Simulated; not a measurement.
Single-point calculation of VIn$_{8}$P$_{8}$Cl$_{3}$O (part 1 of 2)

The run: single-point calculation of VIn$_{8}$P$_{8}$Cl$_{3}$O (slab, 21 atoms in the cell). Method and program: DFT PBE+D3(BJ), scalar-relativistic, plane waves, PAW, no spin polarisation.

The structure derives from an entry of the Crystallography Open Database. It belongs to a series of runs on one base structure; here: the whole at its places in the relaxed adsorbed structure. Figures and captions count atoms from 1; the log counts them from 0 in places.

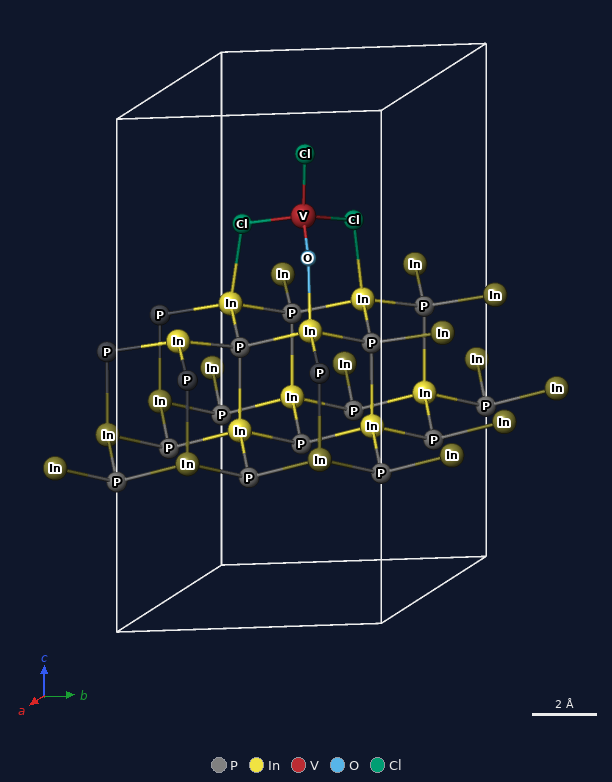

The input geometry (ball-and-stick view of the cell of the calculation, with the vacuum cut short, seen slightly off an axis; neighbours outside the cell are drawn fainter).

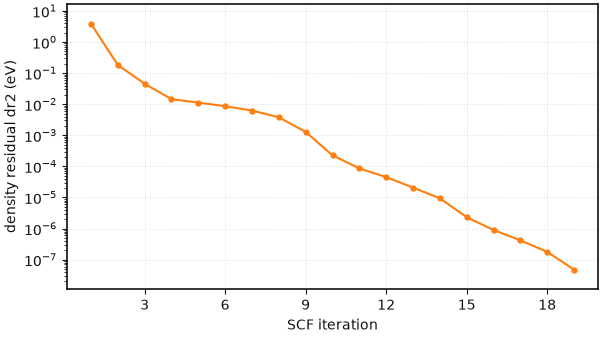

Convergence of the self-consistent field: density residual dr2 against the SCF iteration. The residual falls at every step.

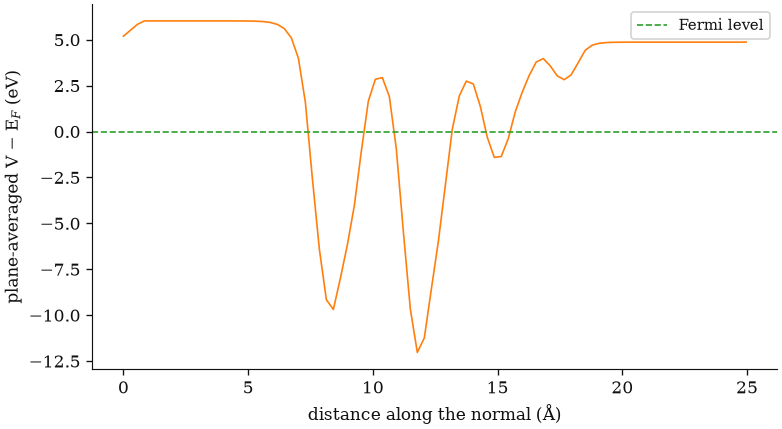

Plane average of the electrostatic potential energy of an electron across the cell, from the Fermi level. The vacuum level lies 4.87 eV above the Fermi level on the upper side and 6.03 eV on the lower.

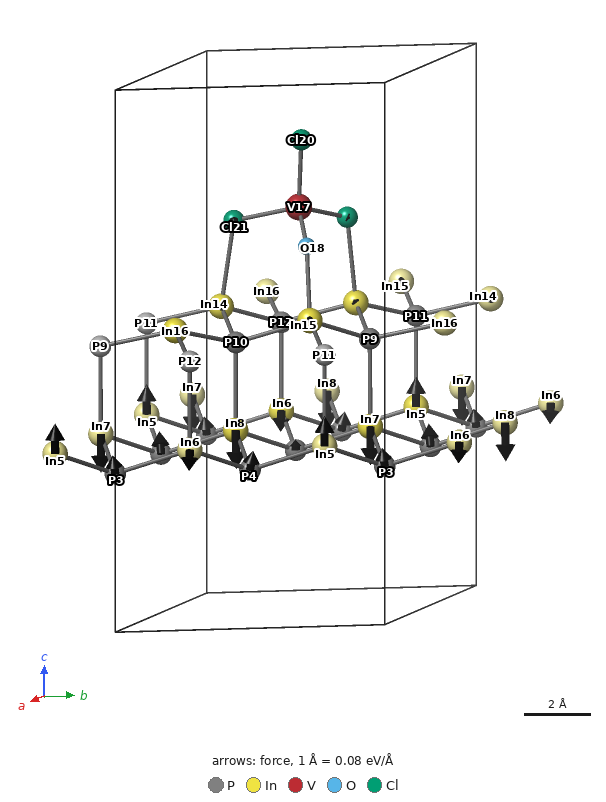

Forces on the atoms as black arrows (ball-and-stick view of the cell of the calculation, with the vacuum cut short, seen slightly off an axis; neighbours outside the cell are drawn fainter; atoms are numbered from 1 in the order of the input); the smallest are left out. The largest act on In7, In8 (0.10 eV/Å); In5 (0.07 eV/Å); P1 (0.06 eV/Å); In6 (0.05 eV/Å), among others. The geometry is not a stationary point of this energy.

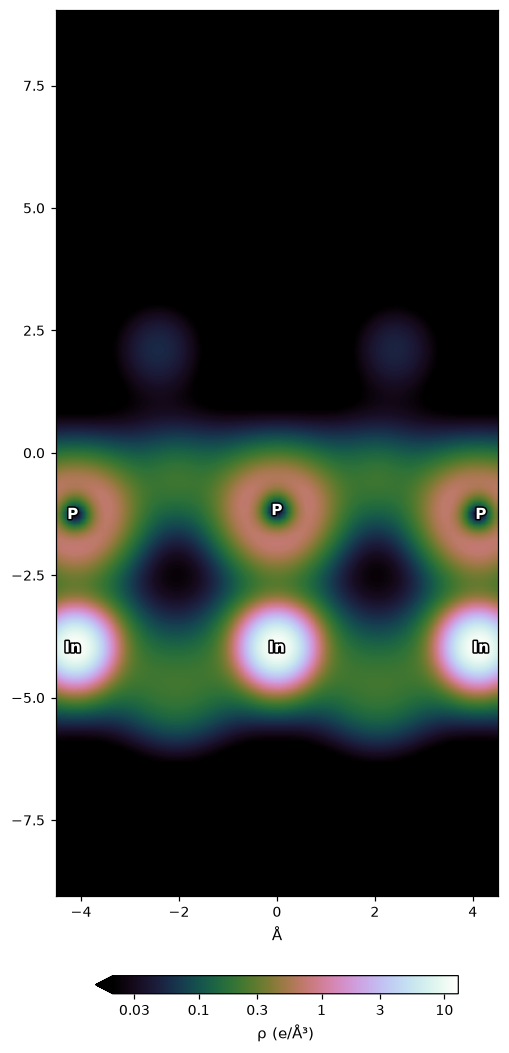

Valence charge density (pseudo) on the (100) plane of the calculation cell, a cut from vacuum to vacuum. The section cuts through In and P sites. The density dies away to nearly zero in the vacuum. In a PAW calculation such maps are meaningful between the atoms, not at the nuclei.

The input and output of the run follow.

**Input**
```yaml
crystal:
  lattice:
    - [8.3347933365, 0.0, 0.0]
    - [-4.1673966682, 7.2181427647, 0.0]
    - [0.0, 0.0, 25.2424314137]
  atoms:
    - { symbol: P, position: [0.5, 0.0, 0.3169266807] }
    - { symbol: P, position: [0.5, 0.5, 0.3169266807] }
    - { symbol: P, position: [0.0, 0.0, 0.3169266807] }
    - { symbol: P, position: [0.0, 0.5, 0.3169266807] }
    - { symbol: In, position: [0.1666666667, 0.8333333333, 0.3506265359] }
    - { symbol: In, position: [0.1666666667, 0.3333333333, 0.3506265359] }
    - { symbol: In, position: [0.6666666667, 0.8333333333, 0.3506265359] }
    - { symbol: In, position: [0.6666666667, 0.3333333333, 0.3506265359] }
    - { symbol: P, position: [0.6660349504, 0.8310074928, 0.457630478] }
    - { symbol: P, position: [0.6661392667, 0.3340855889, 0.457640221] }
    - { symbol: P, position: [0.1643962633, 0.8318873304, 0.4616733514] }
    - { symbol: P, position: [0.1686351087, 0.3337404055, 0.4584577947] }
    - { symbol: In, position: [0.334333907, 0.666674425, 0.4872643537] }
    - { symbol: In, position: [0.3346750602, 0.166911817, 0.4874949548] }
    - { symbol: In, position: [0.8301588771, 0.6645219955, 0.4890638647] }
    - { symbol: In, position: [0.8326778202, 0.165732399, 0.4816557737] }
    - { symbol: V, position: [0.5678541974, 0.534168821, 0.6161482193] }
    - { symbol: O, position: [0.7456287861, 0.6240069414, 0.575989919] }
    - { symbol: Cl, position: [0.3831796713, 0.6513222634, 0.5939021489] }
    - { symbol: Cl, position: [0.6217450709, 0.5618671814, 0.7004495899] }
    - { symbol: Cl, position: [0.3865012035, 0.2317376021, 0.5939149019] }
basis:
  ecutwfc: 420
kpoints:
  mp_grid: { grid: [2, 2, 1] }
hamiltonian:
  xc: pbe
  dispersion: d3bj
scf:
  occupations: { method: gaussian, width: 0.05 }
output:
  forces: true
  eigenvalues: true
  write_density: true
  volumetric_format: npy
efield:
  axis: 3
  dipole_correction: true
  ramp_width: 0.04
```

Command:
```bash
dft run input.yaml --threads 4 --pin off --max-ram 10240MiB --backend cpu --events-out ev --progress --plain --runs-dir out
```

**What the program printed**
```
Engine: dft, aarch64-unknown-linux-gnu
Pseudopotentials: kind: paw
Pseudopotential: P, paw, valence charge 5, recommended cutoff 420 eV (normal), P.paw
Pseudopotential: In, paw, valence charge 13, recommended cutoff 420 eV (normal), In.paw
Pseudopotential: V, paw, valence charge 13, recommended cutoff 420 eV (normal), V.paw
Pseudopotential: O, paw, valence charge 6, recommended cutoff 420 eV (normal), O.paw
Pseudopotential: Cl, paw, valence charge 7, recommended cutoff 420 eV (normal), Cl.paw
Functional definition: PBE
  parameter kappa = 0.804
  parameter beta = 0.06672455060314922
  exchange = pbe_x(kappa = kappa, mu = beta*pi^2/3)
  correlation = pbe_c(beta = beta)
Crystal: 21 atoms, lattice volume = 1518.628 Å³
Basis set: ecut = 420 eV, 29641 PW (Γ), exchange–correlation on 120×120×360 points (8 copies of the dense FFT grid, shifted against one another)
Bands: 113, of which v1, the nominal top of the filled ones, is band 92 counted from 1 (91 counted from 0)
Symmetry: 1 space group operations
Space group: P1 (ITA 1), of the structure as read, at distance tolerance 1.1e-4 Å
k-points: 4
Non-local potential: P, projectors of the file, l = 0: 2, l = 1: 2, l = 2: 2
Non-local potential: In, projectors of the file, l = 0: 2, l = 1: 2, l = 2: 2, l = 3: 2
Non-local potential: V, projectors of the file, l = 0: 3, l = 1: 2, l = 2: 3, l = 3: 1
Non-local potential: O, projectors of the file, l = 0: 2, l = 1: 2, l = 2: 1
Non-local potential: Cl, projectors of the file, l = 0: 2, l = 1: 2, l = 2: 2
PAW form: soft (Blöchl's): semilocal exchange-correlation on the pseudo side does not see the compensation charge
PAW one-centre angular grid: P, 110 points (default); XC on 64 Gauss nodes
PAW one-centre angular grid: In, 590 points (default); XC on 64 Gauss nodes
PAW one-centre angular grid: V, 590 points (default); XC on 64 Gauss nodes
PAW one-centre angular grid: O, 110 points (default); XC on 64 Gauss nodes
PAW one-centre angular grid: Cl, 110 points (default); XC on 64 Gauss nodes
Initial density: superposition of atomic densities (neutral atoms: chi_scale 0, normalization atom), corrected by the library's trained network
Initial wavefunctions: pseudopotential atomic-orbital guess
Functional: x = pbe(κ = 0.804, μ = 0.2195149727645171), c = pbe(β = 0.06672455060314922)
```

Run time: the PBE+D3(BJ) single point behind this (21 atoms in its input) took 23 s (wall time) on 4 threads of Arm Neoverse V1, with a peak memory of 3.8 GiB. The host was shared with other jobs. The program was a development build.
